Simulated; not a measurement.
# VN (interface cell): what the fields show

The calculation's input:

```
crystal:
  lattice:
    - [2.9108648411, 0.0, 0.0]
    - [0.0, 2.9108648411, 0.0]
    - [0.0, 0.0, 19.13305802]
  atoms:
    - { symbol: V, position: [0.0, 0.0, 0.0319057994] }
    - { symbol: V, position: [0.5, 0.5, 0.12922943] }
    - { symbol: "N", position: [0.0, 0.0, 0.1332128998] }
    - { symbol: "N", position: [0.5, 0.5, 0.0207729147] }
    - { symbol: V, position: [0.0, 0.0, 0.24577057] }
    - { symbol: V, position: [0.5, 0.5, 0.3430942006] }
    - { symbol: "N", position: [0.0, 0.0, 0.3542270853] }
    - { symbol: "N", position: [0.5, 0.5, 0.2417871002] }
    - { symbol: "N", position: [0.0, 0.0, 0.5207729147] }
    - { symbol: "N", position: [0.5, 0.5, 0.6332128998] }
    - { symbol: V, position: [0.0, 0.0, 0.62922943] }
    - { symbol: V, position: [0.5, 0.5, 0.5319057994] }
    - { symbol: "N", position: [0.0, 0.0, 0.7417871002] }
    - { symbol: "N", position: [0.5, 0.5, 0.8542270853] }
    - { symbol: V, position: [0.0, 0.0, 0.8430942006] }
    - { symbol: V, position: [0.5, 0.5, 0.74577057] }
basis:
  ecutwfc: 420
kpoints:
  mp_grid: { grid: [21, 21, 4] }
hamiltonian:
  xc: pbe
scf:
  occupations: { method: gaussian, width: 0.1 }
output:
  forces: true
  stress: true
  eigenvalues: true
  write_density: true
  write_potential: true
  elf: true
  volumetric_format: npy
```

Launched as:

```sh
dft run input.yaml --threads 2 --pin off --max-ram 5120MiB --backend cpu --events-out ev --progress --plain --runs-dir out
```

Computed pressure about −10 GPa in this cell; computed without spin polarisation.

Level of theory: DFT PBE, scalar-relativistic, plane waves, PAW.

The density is the valence pseudo-density of a PAW calculation; it isn't the true density close to the nuclei.

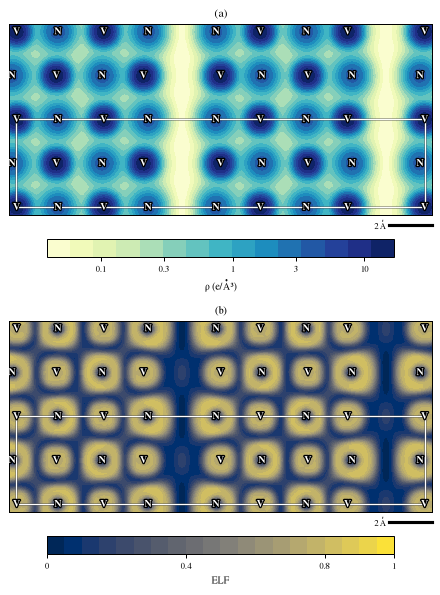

Figure 1. (a) valence charge density (pseudo); (b) ELF on the (110) plane of the calculation cell.

**What does the map show?**

Atoms in the plane: V and N. V–N (1.94 Å): ρ is about 0.8 e/Å³ halfway; the ELF peaks at about 0.80 in the valence shell of N, 0.6 Å from its nucleus, and is about 0.25 at the midpoint: no localised pair shows between them. V–V (2.78 Å): ρ is about 0.26 e/Å³ halfway; the ELF is about 0.20 at the midpoint: no shared electron pair shows on this line. V–N (2.06 Å): the density is about 0.57 e/Å³ at the midpoint; the ELF peaks at about 0.80 in the valence shell of N, 0.6 Å from its nucleus, and is about 0.20 at the midpoint (no localised pair shows between them). V–N (2.15 Å): ρ at the midpoint is about 0.44 e/Å³; the ELF peaks at about 0.80 in the valence shell of N, 0.6 Å from its nucleus, and is about 0.15 at the midpoint; no shared electron pair shows on this line. Between the atoms the lowest density in this plane is 0.04 e/Å³. The features right at V lie inside the PAW spheres, where the map follows smoothed inner orbitals and isn't to be read closely.

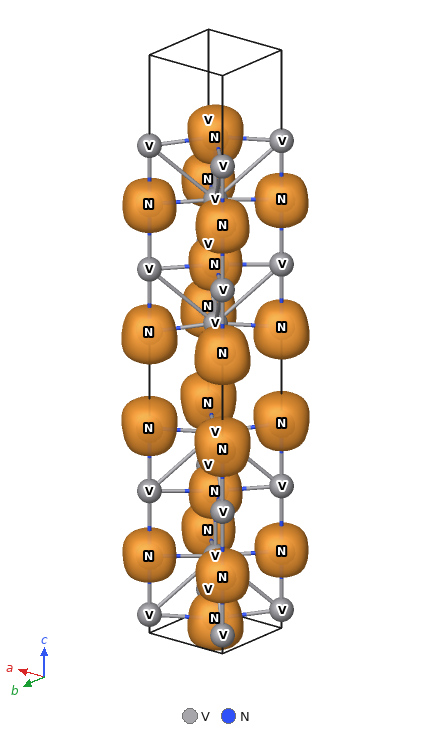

Figure 2. Isosurface of the ELF at 0.65 (orange), seen at an oblique angle. Core shells and regions of very low density are left out. Sticks mark near contacts.

**Where are the electrons localised?**

The ELF exceeds this value in eight regions wrapped around N (the valence shell of each), counted in one cell of 16 atoms. Regions shared between cells count once.

**Does the calculation make it a metal, or give it a gap?**

It has no gap at the Fermi level at this level of theory.

Timing: a run of the PBE single point behind this (16 atoms in its input) took 76 s on 2 threads of Intel Xeon Platinum 8488C (Sapphire Rapids), with a peak memory of 1.9 GiB. The host was shared, and the program was a development build.
